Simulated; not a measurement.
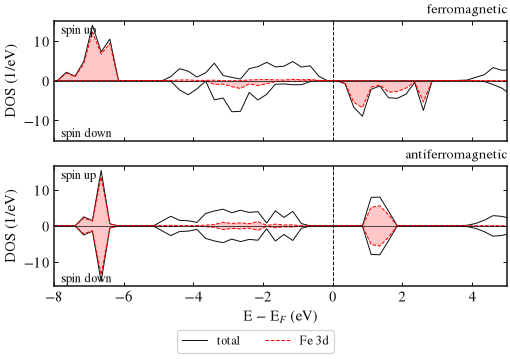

Spin-resolved densities of states of RbFeS2, space group C2/c (No. 15), 8 atoms in the cell, a database entry, rescaled, in two magnetic states on the same cell (spin down negative; each from its own Fermi level). Computed with an electronic-structure code: DFT with r2SCAN, PAW plane waves, Ueff = 2.56 eV on Fe d, spin-polarised, 3×3×4 k mesh, 500 eV cutoff, Fermi-Dirac smearing of 0.1 eV.

> How does the magnetic order change the electronic structure?

Ferromagnetic: net moment 10.0 μB, local moments 10.0 μB in all, gap 0.56 eV; antiferromagnetic: net moment 0.0 μB, local moments 8.2 μB in all, gap 1.64 eV.

> Which of these states is lowest in energy?

The antiferromagnetic one; the ferromagnetic state lies 113 meV an atom higher. Other orders weren't compared here.

Of two timed runs behind this (inputs of 8 atoms), the shorter needed 1.8 min of wall time and the longer 3.3 min, on one thread (processor not recorded). The program was a development build.
